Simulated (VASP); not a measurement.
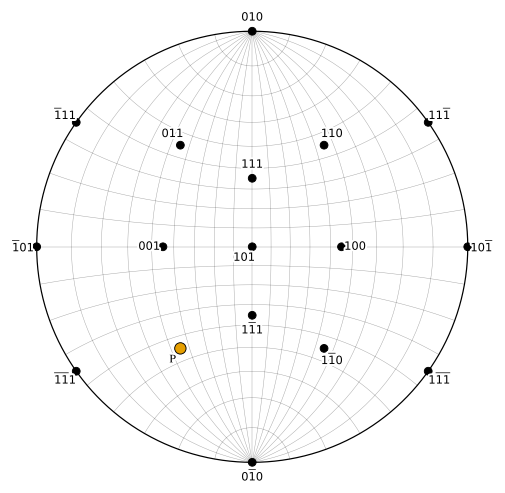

Stereographic projection of plane normals (upper hemisphere) centred on (1 0 1). Crystal: CsGeBr₃, the geometry relaxed with VASP, VASP Kohn-Sham DFT of a periodic cell, r2SCAN, VASP PAW PBE potentials, recommended. All values are computed from the atomic coordinates in the standard setting (tolerance 0.002 Å).

a = 5.533 Å, b = 5.533 Å, c = 5.533 Å, α = 90.00°, β = 90.00°, γ = 90.00°.

**Index the pole marked P.**

P is (0 −1 1), 60.0° from the centre.

**What is the angle between the normals of (1 0 0) and (0 1 1), and what are their d_hkl = 1/|g|?**

90.0°; d = 5.533 Å and 3.913 Å.

Time and hardware: the r2SCAN cell relaxation behind this (5 atoms in its input) took 3.5 min (wall time) on one MPI rank of Intel Xeon Platinum 8488C (Sapphire Rapids). The host was shared with other jobs.
